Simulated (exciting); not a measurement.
## Energy of AlP along an even scaling of the cell

System: AlP (F-43m, 2 atoms in the cell).
Method: Kohn-Sham DFT of a periodic cell, PBE, all-electron LAPW+lo, shipped species files, no spin polarisation (exciting sodium).

The 7 runs differ only in the geometry, by an even scaling of the cell at fixed fractional positions. The structure derives from an entry of the Crystallography Open Database.

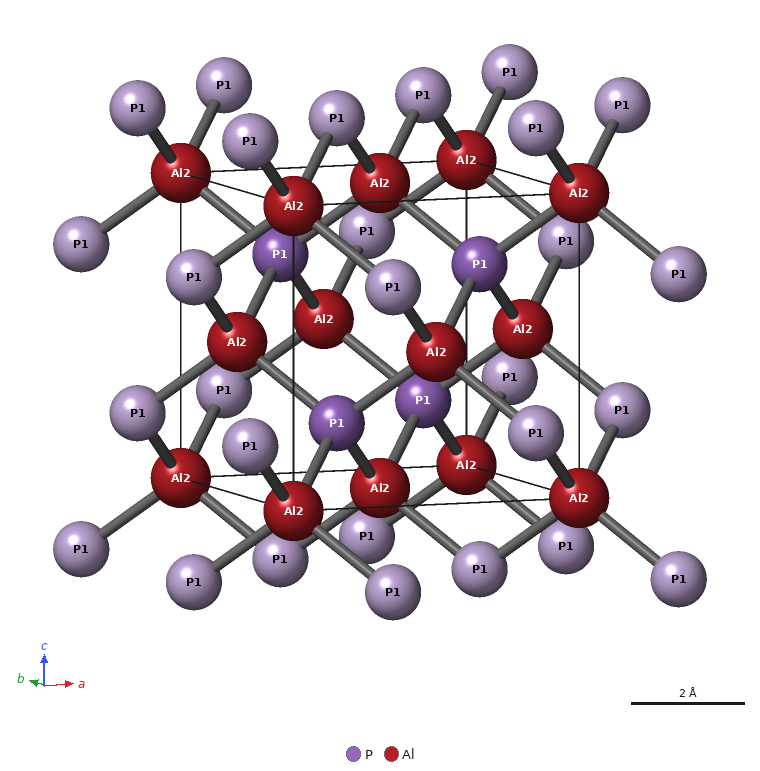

Figure 1. The structure of run 4 (ball-and-stick view of the cell 4 times as large as that of the calculation, set on its symmetry axes, seen slightly off an axis; neighbours outside the cell are drawn fainter; atoms are numbered from 1 in the order of the input).

## Input of run 4
```
<input>
  <title>AlP</title>
  <structure speciespath="./" tshift="false">
    <crystal scale="1">
      <basevect>0.000000000000 5.150448552668 5.150448552668</basevect>
      <basevect>5.150448552668 0.000000000000 5.150448552668</basevect>
      <basevect>5.150448552668 5.150448552668 0.000000000000</basevect>
    </crystal>
    <species speciesfile="P.xml" rmt="2">
      <atom coord="0.750000000000 0.750000000000 0.750000000000"/>
    </species>
    <species speciesfile="Al.xml" rmt="2">
      <atom coord="0.000000000000 0.000000000000 0.000000000000"/>
    </species>
  </structure>
  <groundstate do="fromscratch" ngridk="8 8 8" rgkmax="7.5" gmaxvr="14" lmaxapw="10" lmaxmat="10" lmaxvr="8" xctype="GGA_PBE" stype="Fermi Dirac" swidth="0.00183747" nempty="10" ValenceRelativity="iora*" epsengy="1e-05" epspot="1e-05" maxscl="60" tforce="true" outputlevel="normal"/>
</input>
```

Command:
```bash
OMP_NUM_THREADS=1 exciting_smp
```

Run 6 has the same physical settings and fractional positions; its lattice vectors (Å) are:
```
   0.000000    2.761366    2.761366
   2.761366    0.000000    2.761366
   2.761366    2.761366    0.000000
```

## Results, with one run withheld

| run | volume per atom (Å³) | free energy per atom, from the lowest run given (meV) | gap on the mesh (eV) |
| --- | --- | --- | --- |
| 1 | 19.031 | 48.47 | 1.45 |
| 2 | 19.436 | 28.19 | 1.49 |
| 3 | 19.841 | 13.70 | 1.54 |
| 4 | 20.246 | 4.46 | 1.58 |
| 5 | 20.651 | 0.00 | 1.61 |
| 6 | 21.056 | ? | ? |
| 7 | 21.461 | 3.38 | 1.69 |

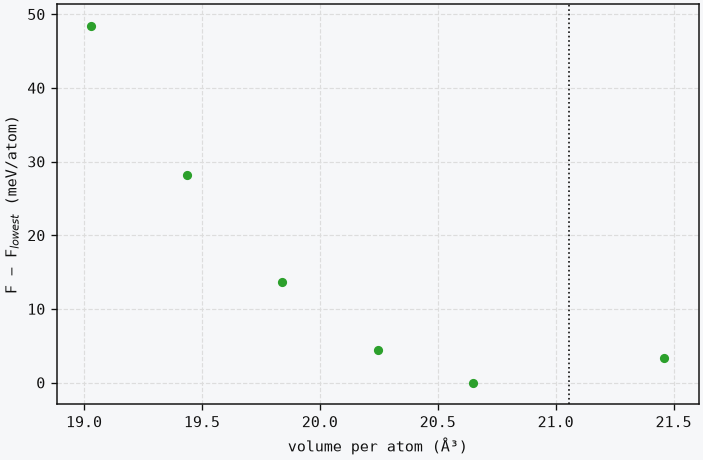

Figure 2. Free energy per atom of the runs given; the dotted line marks run 6.

What should run 6 give?

A cubic polynomial in V^(−2/3) (the Birch–Murnaghan form), fitted to the 6 runs given, misses them by at most 0.02 meV per atom. With x = V^(−2/3) − 0.13534 Å⁻², it reads F = 7.5625 + 4783.2 x + 6.9985e+05 x² + 7.5908e+05 x³ (meV per atom). At run 6 it gives −0.24 meV per atom, and the run itself gives −0.32. The fit has its minimum at 20.874 Å³ per atom, where V d²F/dV² gives 82.1 GPa: the bulk modulus at this level, since symmetry fixes the shape and the positions. The gap on the mesh goes, without turning, from 1.45 eV in run 1 to 1.69 eV in run 7; run 6 has 1.65 eV. These are gaps of this functional on this mesh, which can miss the band edges; they aren't the measured gap.

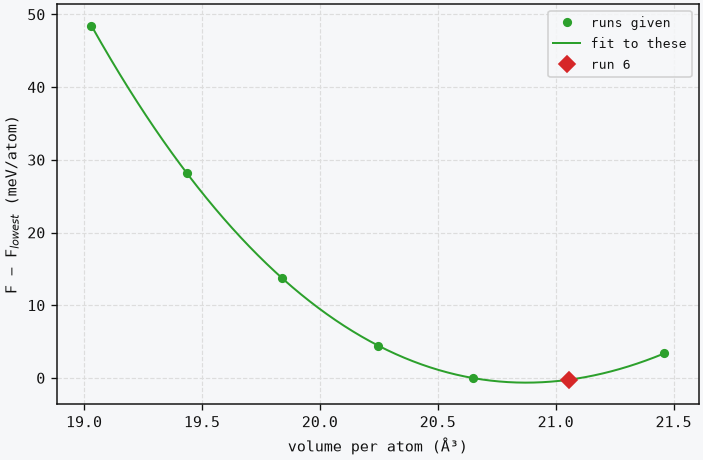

Figure 3. The fit and the withheld run.

## Some lines of the output (run 6)
```
[...]
 Fermi energy                               :         0.17541626
 Estimated fundamental gap                  :         0.06068482
 Absolute change in total energy   (target) :  0.285503E-04  ( 0.100000E-04)
 Total energy                               :      -584.96722866
 Fermi energy                               :         0.17541650
 Estimated fundamental gap                  :         0.06068462
 Absolute change in total energy   (target) :  0.226050E-04  ( 0.100000E-04)
 Total energy                               :      -584.96723238
 Fermi energy                               :         0.17541651
 Estimated fundamental gap                  :         0.06068460
 Absolute change in total energy   (target) :  0.371749E-05  ( 0.100000E-04)
 Total energy                               :      -584.96723308
 Absolute change in total energy   (target) :  0.696403E-06  ( 0.100000E-04)
 Total energy                               :      -584.96723306
```

Wall-clock times with 2 atoms in the input: PBE equation of state (6 runs), 36 to 49 s each; PBE single point, 49 s. They ran on one thread of Arm Neoverse V2. Each time covers all that its run computed. The hosts were shared with other jobs.
